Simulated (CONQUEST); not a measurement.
System: Cd₂TeSe, space group P3m1 (No. 156).

Starting cell:
```xyz
8
Lattice="4.4913 0.0000 0.0000 0.0000 7.3413 0.0000 0.0000 0.0000 7.7791" Properties=species:S:1:pos:R:3 pbc="T T T"
Te    0.0000    4.6095    0.0000
Te    2.2456    4.6095    3.8896
Cd    0.0000    0.1109    0.0000
Cd    2.2456    0.1109    3.8896
Cd    0.0000    3.5510    2.5930
Cd    2.2456    3.5510    6.4826
Se    0.0000    0.8906    2.5930
Se    2.2456    0.8906    6.4826
```

Computed with CONQUEST 1.3: DFT in numerical atomic orbitals with pseudopotentials, no spin polarisation; energies at scaled volumes of the given cell, shape and fractions fixed, counted from the fit's minimum, third-order Birch-Murnaghan fit. Level: PBEsol.

```json
{"setting": "k mesh", "value": "6×4×4"}
{"setting": "occupations", "value": "Fermi–Dirac"}
{"setting": "smearing width", "value": "0.05 eV"}
{"setting": "potentials", "value": "PseudoDojo NC PBEsol"}
{"setting": "program settings", "value": "basis DZP, grid points 48,72,80"}
```

What does the calculation give for the energy and pressure against volume? The volume takes the values 30.14, 30.78, 31.42, 32.06, 32.70, 33.34, 33.99 Å³/atom.

A third-order Birch–Murnaghan fit gives V0 = 31.52 Å³/atom, B0 = 45.4 GPa and B′ = 5.0. The energy is 9.38 meV/atom at volume 30.14 Å³/atom and 23.57 meV/atom at 33.99 Å³/atom; the lowest computed point is at volume 31.42 Å³/atom (0.04 meV/atom), and no other minimum shows. The pressure falls from 2.29 GPa at volume 30.14 Å³/atom to −2.86 GPa at 33.99 Å³/atom, and changes sign near 31.51 Å³/atom.

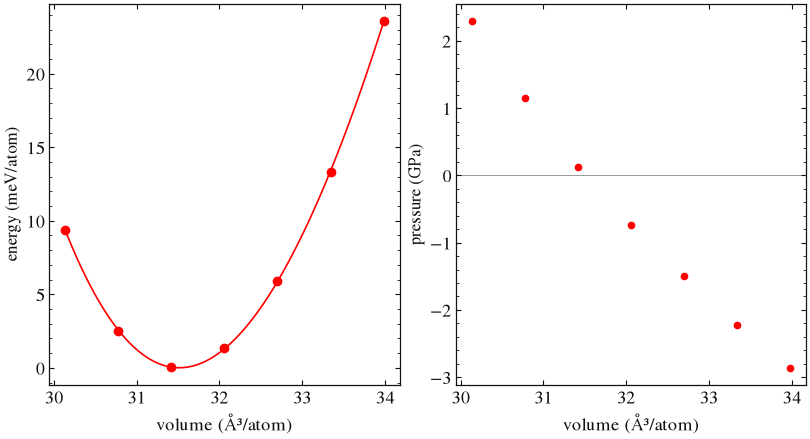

Keep in mind: shape and atomic fractions are frozen while scaling, which makes layered, chain and framework solids too stiff.

Cost: the PBEsol equation of state behind this needed 16 min of wall time on one thread of Intel Xeon Platinum 8259CL (Skylake/Cascade Lake). The host was shared with other jobs.
